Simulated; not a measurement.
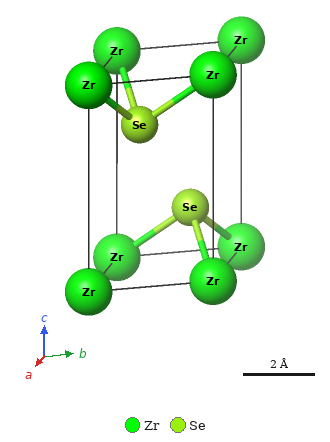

*The structure (ball-and-stick view of the cell of the calculation, seen slightly off an axis). An atom can appear more than once, as a periodic image.*

# Phonon calculation of ZrSe$_{2}$ (part 1 of 2)

- system: ZrSe$_{2}$ (3 atoms in the cell)
- method: DFT, PBEsol, plane waves, PAW, no spin polarisation

The structure derives from an entry of the Crystallography Open Database.

Input
```yaml
crystal:
  lattice:
    - [3.70051568931, 0.0, 0.0]
    - [-1.85025784465, 3.20474059404, 0.0]
    - [0.0, 0.0, 6.08611553654]
  atoms:
    - { symbol: Zr, position: [0.0, 0.0, 0.0] }
    - { symbol: Se, position: [0.333333333333, 0.666666666667, 0.263126442919] }
    - { symbol: Se, position: [0.666666666667, 0.333333333333, 0.736873557081] }
kpoints:
  mp_grid: { grid: [8, 8, 4], shift: [0.5, 0.5, 0.5] }
scf:
  occupations: { method: fermi_dirac, width: 0.1 }
hamiltonian:
  xc: pbesol
  pseudopotentials: { kind: paw }
phonons:
  qmesh: [2, 2, 2]
  qpath:
    path:
      - [0.0, 0.0, 0.0]
      - [0.5, 0.0, 0.0]
      - [0.3333333333, 0.3333333333, 0.0]
      - [0.0, 0.0, 0.0]
      - [0.0, 0.0, 0.5]
      - [0.5, 0.0, 0.5]
      - [0.3333333333, 0.3333333333, 0.5]
      - [0.0, 0.0, 0.5]
      - [0.5, 0.0, 0.5]
    npoints: 6
  temperatures: { t_min: 0, t_max: 1000, t_step: 100 }
```

Command:
```bash
dft run input.yaml --threads 2 --pin off --max-ram 6144MiB --backend cpu --events-out ev --progress --plain --runs-dir out
```

Log
```
Warning: crystal.symmetry: narrowed to the stabiliser of the k-point mesh — unitary ops 12 → 4; excluded 8 operations that carry a point of the 8×8×4 mesh (shift [0.5, 0.5, 0.5]) off the mesh (the run samples exactly the mesh kpoints.mp_grid names, as under crystal.symmetry.detect: false, and its converged state has the mesh's symmetry, not the crystal's; ε∞, the Born charges and the force constants of a linear response (`dielectric:` by the response, `phonons.method: dfpt`) are averaged over those of the crystal's operations that the state keeps within a tolerance, where `mesh_tensors`, `unaveraged_element` or `gamma_mean_max_change_ev_ang2` stands beside them; a row that `dielectric.field_direction` solves alone is averaged likewise, with nothing beside; a Γ-centred mesh of equal divisions is mapped onto itself by every operation and keeps the whole group, as does a half-shifted one under kpoints.further_shifts: images)
Warning: phonons: the dynamical matrix that this run interpolates holds no multipole term above the dipole-dipole one, and a site of this crystal is no centre of inversion, so its interpolated transverse optical and acoustic branches and sound speeds can stay off near Gamma, and the density of states and the thermodynamics with them. What a run solves at a wave vector of phonons.qpoints, Gamma apart, where the deck admits one, is free of this, and under fd what a larger phonons.supercell samples
Engine: dft, x86_64-unknown-linux-gnu
Pseudopotentials: kind: paw
Pseudopotential: Zr, paw, valence charge 12, recommended cutoff 420 eV (normal), Zr.paw
Pseudopotential: Se, paw, valence charge 16, recommended cutoff 420 eV (normal), Se.paw
Functional definition: PBEsol
  exchange = pbesol_x
  correlation = pbesol_c
Crystal: 6 atoms, lattice volume = 144.353 Å³
Basis set: ecut = 420 eV, 2797 PW (Γ), FFT grids on a1, a1+a2, a3, exchange–correlation on 50×90×90 points (8 copies of the dense FFT grid, shifted against one another)
Bands: 52, of which v1, the nominal top of the filled ones, is band 44 counted from 1 (43 counted from 0)
Symmetry: 4 space group operations
k-points: 64 of 128
Non-local potential: Zr, projectors of the file, l = 0: 3, l = 1: 2, l = 2: 2, l = 3: 2
Non-local potential: Se, projectors of the file, l = 0: 2, l = 1: 2, l = 2: 3, l = 3: 1
PAW form: soft (Blöchl's): semilocal exchange-correlation on the pseudo side does not see the compensation charge
PAW frozen core: Zr, regenerated for the run's functional, and the local potential with it (the file was generated under x = pbe(κ = 0.804, μ = 0.2195149727645171), c = pbe(β = 0.06672455060314922))
PAW frozen core: Se, regenerated for the run's functional, and the local potential with it (the file was generated under x = pbe(κ = 0.804, μ = 0.2195149727645171), c = pbe(β = 0.06672455060314922))
PAW one-centre angular grid: Zr, 590 points (default); XC on 64 Gauss nodes
PAW one-centre angular grid: Se, 590 points (default); XC on 64 Gauss nodes
Initial density: handed on by an earlier stage of this run
Initial wavefunctions: those handed on with the density
Functional: x = pbesol(κ = 0.804, μ = 0.12345679012345678), c = pbesol(β = 0.046)
SCF iter   1: F=—  HF=-29962.173062 eV  |F-HF|=—  |Δ(HF+E_count)|=         —  Δρ=7.00e-8  dr2=1.09e-11  ethr=1.00e-12  ⟨swp⟩=6.2  Hψ=10107  notcnv=0
preconditioner: auto → Kerker (q_TF=auto, 2.512 Å⁻¹)  [metal: Δε(μ)=0.200 eV  Ē_g=7.614 eV  σ=0.100 eV  W_gap=0.46  n_scr=38 (ndim 8)  ℏωp=17.5 eV  f_vac=0.029  D(μ)=0.46/eV (n_scr^D=0)]
SCF iter   2: F=-29962.173062 eV  HF=-29962.173062 eV  |F-HF|=3.64e-12  |Δ(HF+E_count)|=  3.64e-12  Δρ=4.25e-8  dr2=3.46e-12  ethr=1.00e-12  ⟨swp⟩=3.0  Hψ=9090  notcnv=0
SCF 1 converged in 2 iterations: F = -29962.173062 eV  dr2 = 3.46e-12
  greatest PAW one-centre occupation: 1.000 electrons in one spin orbital (limit 2), on the Se atom at site 5 (counted from 0), in its partial waves of l = 2
Crystal: 3 atoms, lattice volume = 72.176 Å³
Basis set: ecut = 420 eV, 1389 PW (Γ), exchange–correlation on 50×50×90 points (8 copies of the dense FFT grid, shifted against one another)
Bands: 27, of which v1, the nominal top of the filled ones, is band 22 counted from 1 (21 counted from 0)
Symmetry: 12 space group operations
k-points: 35 of 256
Initial density: read from a saved state, or passed on in memory by an earlier SCF of this step, an earlier step, the calling program or the single point that the run made first
Initial wavefunctions: pseudopotential atomic-orbital guess
iter 1 solved again at ethr=1.31e-7 eV; its pass at ethr=3.10e-3 eV (dr2=5.75e-5 eV) is discarded
SCF iter   1: F=—  HF=-14981.081751 eV  |F-HF|=—  |Δ(HF+E_count)|=         —  Δρ=2.39e-4  dr2=7.66e-5  ethr=1.31e-7  ⟨swp⟩=3.0  Hψ=5789  notcnv=0
preconditioner: auto → LDOS  [metal: Δε(μ)=0.026 eV  Ē_g=8.081 eV  σ=0.100 eV  W_gap=0.06  n_scr=22 (ndim 8)  ℏωp=17.5 eV  f_vac=0.029  D(μ)=0.46/eV (n_scr^D=2)  β→1.0]
SCF iter   2: F=—  HF=-14981.081770 eV  |F-HF|=—  |Δ(HF+E_count)|=   1.97e-5  Δρ=2.91e-4  dr2=2.15e-4  ethr=1.31e-7  ⟨swp⟩=2.0  Hψ=1361  notcnv=0
SCF iter   3: F=—  HF=-14981.081736 eV  |F-HF|=—  |Δ(HF+E_count)|=   3.47e-5  Δρ=5.87e-5  dr2=1.15e-5  ethr=1.31e-7  ⟨swp⟩=2.4  Hψ=1420  notcnv=0
SCF iter   4: F=—  HF=-14981.081734 eV  |F-HF|=—  |Δ(HF+E_count)|=   2.16e-6  Δρ=1.07e-5  dr2=1.39e-7  ethr=2.62e-8  ⟨swp⟩=2.0  Hψ=1156  notcnv=0
SCF iter   5: F=-14981.081734 eV  HF=-14981.081734 eV  |F-HF|=5.28e-10  |Δ(HF+E_count)|=   4.57e-8  Δρ=1.53e-6  dr2=1.51e-9  ethr=2.27e-10  ⟨swp⟩=2.5  Hψ=2077  notcnv=0
SCF 2 converged in 5 iterations: F = -14981.081734 eV  dr2 = 1.51e-9
  greatest PAW one-centre occupation: 1.000 electrons in one spin orbital (limit 2), on the Se atom at site 2 (counted from 0), in its partial waves of l = 2
Symmetry: 1 space group operations
k-points: 64 of 128 (time reversal used)
iter 1 solved again at ethr=2.21e-8 eV; its pass at ethr=3.10e-3 eV (dr2=1.94e-5 eV) is discarded
SCF iter   1: F=—  HF=-29962.173054 eV  |F-HF|=—  |Δ(HF+E_count)|=         —  Δρ=1.43e-4  dr2=2.87e-5  ethr=2.21e-8  ⟨swp⟩=3.0  Hψ=14363  notcnv=0
SCF iter   2: F=—  HF=-29962.173054 eV  |F-HF|=—  |Δ(HF+E_count)|=   3.70e-7  Δρ=7.91e-5  dr2=9.87e-6  ethr=2.21e-8  ⟨swp⟩=2.0  Hψ=4196  notcnv=0
SCF iter   3: F=—  HF=-29962.173049 eV  |F-HF|=—  |Δ(HF+E_count)|=   4.51e-6  Δρ=8.70e-6  dr2=1.43e-7  ethr=1.12e-8  ⟨swp⟩=2.0  Hψ=4482  notcnv=0
SCF iter   4: F=—  HF=-29962.173052 eV  |F-HF|=—  |Δ(HF+E_count)|=   3.17e-6  Δρ=2.23e-6  dr2=7.52e-9  ethr=1.63e-10  ⟨swp⟩=2.0  Hψ=4395  notcnv=0
SCF iter   5: F=—  HF=-29962.173052 eV  |F-HF|=—  |Δ(HF+E_count)|=  3.27e-11  Δρ=5.87e-7  dr2=6.82e-10  ethr=8.54e-12  ⟨swp⟩=2.8  Hψ=6182  notcnv=0
SCF iter   6: F=—  HF=-29962.173052 eV  |F-HF|=—  |Δ(HF+E_count)|=  9.46e-11  Δρ=2.55e-7  dr2=1.47e-10  ethr=1.00e-12  ⟨swp⟩=2.0  Hψ=6014  notcnv=0
SCF iter   7: F=—  HF=-29962.173052 eV  |F-HF|=—  |Δ(HF+E_count)|=  1.09e-10  Δρ=1.00e-7  dr2=2.04e-11  ethr=1.00e-12  ⟨swp⟩=2.0  Hψ=4629  notcnv=0
SCF iter   8: F=-29962.173052 eV  HF=-29962.173052 eV  |F-HF|=3.64e-12  |Δ(HF+E_count)|=  1.46e-11  Δρ=3.57e-8  dr2=2.76e-12  ethr=1.00e-12  ⟨swp⟩=5.0  Hψ=14673  notcnv=0
SCF 3 converged in 8 iterations: F = -29962.173052 eV  dr2 = 2.76e-12
iter 1 solved again at ethr=3.17e-8 eV; its pass at ethr=3.10e-3 eV (dr2=2.79e-5 eV) is discarded
SCF iter   1: F=—  HF=-29962.173034 eV  |F-HF|=—  |Δ(HF+E_count)|=         —  Δρ=1.42e-4  dr2=4.04e-5  ethr=3.17e-8  ⟨swp⟩=3.0  Hψ=14287  notcnv=0
SCF iter   2: F=—  HF=-29962.173032 eV  |F-HF|=—  |Δ(HF+E_count)|=   2.13e-6  Δρ=7.85e-5  dr2=1.52e-5  ethr=3.17e-8  ⟨swp⟩=1.7  Hψ=3550  notcnv=0
SCF iter   3: F=—  HF=-29962.173028 eV  |F-HF|=—  |Δ(HF+E_count)|=   3.81e-6  Δρ=1.20e-5  dr2=6.93e-7  ethr=1.72e-8  ⟨swp⟩=2.0  Hψ=4160  notcnv=0
SCF iter   4: F=—  HF=-29962.173030 eV  |F-HF|=—  |Δ(HF+E_count)|=   2.35e-6  Δρ=5.41e-6  dr2=8.78e-8  ethr=7.87e-10  ⟨swp⟩=2.0  Hψ=6017  notcnv=0
SCF iter   5: F=—  HF=-29962.173030 eV  |F-HF|=—  |Δ(HF+E_count)|=   4.70e-8  Δρ=2.65e-6  dr2=1.61e-8  ethr=9.98e-11  ⟨swp⟩=2.0  Hψ=6017  notcnv=0
SCF iter   6: F=—  HF=-29962.173030 eV  |F-HF|=—  |Δ(HF+E_count)|=  5.09e-11  Δρ=7.60e-7  dr2=1.86e-9  ethr=1.83e-11  ⟨swp⟩=2.0  Hψ=4097  notcnv=0
SCF iter   7: F=—  HF=-29962.173030 eV  |F-HF|=—  |Δ(HF+E_count)|=  1.64e-10  Δρ=1.72e-7  dr2=1.13e-10  ethr=2.12e-12  ⟨swp⟩=2.0  Hψ=4105  notcnv=0
SCF iter   8: F=—  HF=-29962.173030 eV  |F-HF|=—  |Δ(HF+E_count)|=  3.64e-12  Δρ=6.80e-8  dr2=2.55e-11  ethr=1.00e-12  ⟨swp⟩=1.0  Hψ=3328  notcnv=0
SCF iter   9: F=-29962.173030 eV  HF=-29962.173030 eV  |F-HF|=3.64e-12  |Δ(HF+E_count)|=  3.64e-12  Δρ=3.14e-8  dr2=4.13e-12  ethr=1.00e-12  ⟨swp⟩=5.0  Hψ=14756  notcnv=0
SCF 4 converged in 9 iterations: F = -29962.173030 eV  dr2 = 4.13e-12
  greatest PAW one-centre occupation: 1.000 electrons in one spin orbital (limit 2), on the Se atom at site 1 (counted from 0), in its partial waves of l = 2
iter 1 solved again at ethr=2.87e-8 eV; its pass at ethr=3.10e-3 eV (dr2=2.53e-5 eV) is discarded
SCF iter   1: F=—  HF=-29962.173032 eV  |F-HF|=—  |Δ(HF+E_count)|=         —  Δρ=1.46e-4  dr2=3.41e-5  ethr=2.87e-8  ⟨swp⟩=3.0  Hψ=14606  notcnv=0
SCF iter   2: F=—  HF=-29962.173032 eV  |F-HF|=—  |Δ(HF+E_count)|=   3.67e-7  Δρ=7.95e-5  dr2=1.18e-5  ethr=2.87e-8  ⟨swp⟩=1.4  Hψ=3477  notcnv=0
SCF iter   3: F=—  HF=-29962.173028 eV  |F-HF|=—  |Δ(HF+E_count)|=   3.51e-6  Δρ=1.00e-5  dr2=4.50e-7  ethr=1.34e-8  ⟨swp⟩=2.0  Hψ=4144  notcnv=0
SCF iter   4: F=—  HF=-29962.173031 eV  |F-HF|=—  |Δ(HF+E_count)|=   3.35e-6  Δρ=5.96e-6  dr2=1.16e-7  ethr=5.11e-10  ⟨swp⟩=2.0  Hψ=6017  notcnv=0
SCF iter   5: F=—  HF=-29962.173031 eV  |F-HF|=—  |Δ(HF+E_count)|=   2.86e-8  Δρ=2.28e-6  dr2=1.84e-8  ethr=1.32e-10  ⟨swp⟩=2.2  Hψ=4517  notcnv=0
SCF iter   6: F=—  HF=-29962.173031 eV  |F-HF|=—  |Δ(HF+E_count)|=   1.31e-9  Δρ=8.46e-7  dr2=2.78e-9  ethr=2.09e-11  ⟨swp⟩=2.0  Hψ=4076  notcnv=0
SCF iter   7: F=—  HF=-29962.173031 eV  |F-HF|=—  |Δ(HF+E_count)|=  1.82e-10  Δρ=2.43e-7  dr2=2.27e-10  ethr=3.15e-12  ⟨swp⟩=2.0  Hψ=4171  notcnv=0
SCF iter   8: F=—  HF=-29962.173031 eV  |F-HF|=—  |Δ(HF+E_count)|=  7.28e-12  Δρ=1.02e-7  dr2=3.76e-11  ethr=1.00e-12  ⟨swp⟩=1.0  Hψ=3328  notcnv=0
SCF iter   9: F=—  HF=-29962.173031 eV  |F-HF|=—  |Δ(HF+E_count)|=  7.28e-12  Δρ=4.18e-8  dr2=7.36e-12  ethr=1.00e-12  ⟨swp⟩=5.2  Hψ=14942  notcnv=0
SCF iter  10: F=-29962.173031 eV  HF=-29962.173031 eV  |F-HF|=7.28e-12  |Δ(HF+E_count)|=  1.46e-11  Δρ=2.48e-8  dr2=1.22e-12  ethr=1.00e-12  ⟨swp⟩=5.0  Hψ=14582  notcnv=0
SCF 5 converged in 10 iterations: F = -29962.173031 eV  dr2 = 1.22e-12
  greatest PAW one-centre occupation: 1.000 electrons in one spin orbital (limit 2), on the Se atom at site 4 (counted from 0), in its partial waves of l = 2
iter 1 solved again at ethr=1.02e-8 eV; its pass at ethr=3.10e-3 eV (dr2=9.00e-6 eV) is discarded
SCF iter   1: F=—  HF=-29962.173036 eV  |F-HF|=—  |Δ(HF+E_count)|=         —  Δρ=9.61e-5  dr2=8.89e-6  ethr=1.02e-8  ⟨swp⟩=2.0  Hψ=13399  notcnv=0
preconditioner: auto → Kerker (q_TF=auto, 2.512 Å⁻¹)  [metal: Δε(μ)=0.201 eV  Ē_g=7.614 eV  σ=0.100 eV  W_gap=0.46  n_scr=38 (ndim 8)  ℏωp=17.5 eV  f_vac=0.029  D(μ)=0.46/eV (n_scr^D=0)]
SCF iter   2: F=—  HF=-29962.173040 eV  |F-HF|=—  |Δ(HF+E_count)|=   3.87e-6  Δρ=5.36e-5  dr2=3.18e-6  ethr=1.01e-8  ⟨swp⟩=1.0  Hψ=3328  notcnv=0
SCF iter   3: F=—  HF=-29962.173041 eV  |F-HF|=—  |Δ(HF+E_count)|=   1.64e-6  Δρ=7.98e-6  dr2=1.16e-7  ethr=3.62e-9  ⟨swp⟩=2.2  Hψ=5415  notcnv=0
SCF iter   4: F=—  HF=-29962.173041 eV  |F-HF|=—  |Δ(HF+E_count)|=   1.87e-8  Δρ=1.48e-6  dr2=3.38e-9  ethr=1.32e-10  ⟨swp⟩=2.0  Hψ=4353  notcnv=0
SCF iter   5: F=—  HF=-29962.173041 eV  |F-HF|=—  |Δ(HF+E_count)|=   1.25e-9  Δρ=5.41e-7  dr2=5.36e-10  ethr=3.84e-12  ⟨swp⟩=2.0  Hψ=6018  notcnv=0
SCF iter   6: F=—  HF=-29962.173041 eV  |F-HF|=—  |Δ(HF+E_count)|=  4.37e-11  Δρ=2.31e-7  dr2=1.26e-10  ethr=1.00e-12  ⟨swp⟩=2.0  Hψ=6011  notcnv=0
SCF iter   7: F=—  HF=-29962.173041 eV  |F-HF|=—  |Δ(HF+E_count)|=  1.09e-11  Δρ=9.38e-8  dr2=1.72e-11  ethr=1.00e-12  ⟨swp⟩=2.0  Hψ=6004  notcnv=0
SCF iter   8: F=-29962.173041 eV  HF=-29962.173041 eV  |F-HF|=1.09e-11  |Δ(HF+E_count)|=  7.28e-12  Δρ=2.58e-8  dr2=1.63e-12  ethr=1.00e-12  ⟨swp⟩=5.0  Hψ=14121  notcnv=0
SCF 6 converged in 8 iterations: F = -29962.173041 eV  dr2 = 1.63e-12
iter 1 solved again at ethr=1.00e-12 eV; its pass at ethr=3.10e-3 eV (dr2=7.60e-10 eV) is discarded
SCF iter   1: F=—  HF=-29962.173051 eV  |F-HF|=—  |Δ(HF+E_count)|=         —  Δρ=1.11e-6  dr2=7.88e-10  ethr=1.00e-12  ⟨swp⟩=3.0  Hψ=14232  notcnv=0
preconditioner: auto → Kerker (q_TF=auto, 2.512 Å⁻¹)  [metal: Δε(μ)=0.199 eV  Ē_g=7.614 eV  σ=0.100 eV  W_gap=0.46  n_scr=38 (ndim 8)  ℏωp=17.5 eV  f_vac=0.029  D(μ)=0.46/eV (n_scr^D=0)]
SCF iter   2: F=—  HF=-29962.173057 eV  |F-HF|=—  |Δ(HF+E_count)|=   5.80e-6  Δρ=5.81e-7  dr2=1.97e-10  ethr=1.00e-12  ⟨swp⟩=2.0  Hψ=6202  notcnv=0
SCF iter   3: F=—  HF=-29962.173057 eV  |F-HF|=—  |Δ(HF+E_count)|=  7.28e-12  Δρ=1.29e-7  dr2=2.29e-11  ethr=1.00e-12  ⟨swp⟩=1.0  Hψ=3328  notcnv=0
SCF iter   4: F=-29962.173057 eV  HF=-29962.173057 eV  |F-HF|=7.28e-12  |Δ(HF+E_count)|=  7.28e-12  Δρ=5.24e-8  dr2=4.07e-12  ethr=1.00e-12  ⟨swp⟩=5.0  Hψ=14760  notcnv=0
SCF 7 converged in 4 iterations: F = -29962.173057 eV  dr2 = 4.07e-12
iter 1 solved again at ethr=1.34e-8 eV; its pass at ethr=3.10e-3 eV (dr2=1.18e-5 eV) is discarded
SCF iter   1: F=—  HF=-29962.173044 eV  |F-HF|=—  |Δ(HF+E_count)|=         —  Δρ=9.57e-5  dr2=1.12e-5  ethr=1.34e-8  ⟨swp⟩=2.0  Hψ=13415  notcnv=0
SCF iter   2: F=—  HF=-29962.173047 eV  |F-HF|=—  |Δ(HF+E_count)|=   3.08e-6  Δρ=5.15e-5  dr2=3.42e-6  ethr=1.27e-8  ⟨swp⟩=1.1  Hψ=3337  notcnv=0
SCF iter   3: F=—  HF=-29962.173048 eV  |F-HF|=—  |Δ(HF+E_count)|=   1.50e-6  Δρ=9.21e-6  dr2=2.10e-7  ethr=3.88e-9  ⟨swp⟩=2.0  Hψ=5642  notcnv=0
SCF iter   4: F=—  HF=-29962.173048 eV  |F-HF|=—  |Δ(HF+E_count)|=   2.40e-8  Δρ=3.06e-6  dr2=2.94e-8  ethr=2.39e-10  ⟨swp⟩=2.8  Hψ=5670  notcnv=0
SCF iter   5: F=—  HF=-29962.173048 eV  |F-HF|=—  |Δ(HF+E_count)|=   3.16e-9  Δρ=1.40e-6  dr2=1.10e-8  ethr=3.34e-11  ⟨swp⟩=2.0  Hψ=6016  notcnv=0
SCF iter   6: F=—  HF=-29962.173048 eV  |F-HF|=—  |Δ(HF+E_count)|=  9.53e-10  Δρ=8.34e-7  dr2=3.73e-9  ethr=1.25e-11  ⟨swp⟩=2.0  Hψ=6015  notcnv=0
SCF iter   7: F=—  HF=-29962.173048 eV  |F-HF|=—  |Δ(HF+E_count)|=  5.46e-11  Δρ=2.90e-7  dr2=3.49e-10  ethr=4.24e-12  ⟨swp⟩=2.0  Hψ=4324  notcnv=0
SCF iter   8: F=—  HF=-29962.173048 eV  |F-HF|=—  |Δ(HF+E_count)|=  2.55e-11  Δρ=8.59e-8  dr2=2.47e-11  ethr=1.00e-12  ⟨swp⟩=2.0  Hψ=4043  notcnv=0
[... 269 lines left out ...]
SCF iter   5: F=—  HF=-29962.173032 eV  |F-HF|=—  |Δ(HF+E_count)|=   3.34e-8  Δρ=2.46e-6  dr2=2.12e-8  ethr=1.49e-10  ⟨swp⟩=2.2  Hψ=2683  notcnv=0
SCF iter   6: F=—  HF=-29962.173032 eV  |F-HF|=—  |Δ(HF+E_count)|=   1.18e-9  Δρ=9.63e-7  dr2=3.74e-9  ethr=2.41e-11  ⟨swp⟩=2.0  Hψ=2304  notcnv=0
SCF iter   7: F=—  HF=-29962.173032 eV  |F-HF|=—  |Δ(HF+E_count)|=  2.18e-10  Δρ=3.22e-7  dr2=3.54e-10  ethr=4.25e-12  ⟨swp⟩=2.0  Hψ=2329  notcnv=0
SCF iter   8: F=—  HF=-29962.173032 eV  |F-HF|=—  |Δ(HF+E_count)|=  1.24e-10  Δρ=1.28e-7  dr2=7.18e-11  ethr=1.00e-12  ⟨swp⟩=2.0  Hψ=2032  notcnv=0
SCF iter   9: F=—  HF=-29962.173032 eV  |F-HF|=—  |Δ(HF+E_count)|=  1.46e-11  Δρ=6.00e-8  dr2=9.91e-12  ethr=1.00e-12  ⟨swp⟩=1.0  Hψ=1872  notcnv=0
SCF iter  10: F=-29962.173032 eV  HF=-29962.173032 eV  |F-HF|=3.64e-12  |Δ(HF+E_count)|=  7.28e-12  Δρ=3.06e-8  dr2=3.46e-12  ethr=1.00e-12  ⟨swp⟩=5.3  Hψ=8353  notcnv=0
SCF 37 converged in 10 iterations: F = -29962.173032 eV  dr2 = 3.46e-12
iter 1 solved again at ethr=2.83e-8 eV; its pass at ethr=3.10e-3 eV (dr2=2.49e-5 eV) is discarded
```

The run behind this took 5.7 min on 2 threads of Intel Xeon 6975P-C (Granite Rapids), with a peak memory of 0.87 GiB. The host was shared with other jobs. The program was a development build.
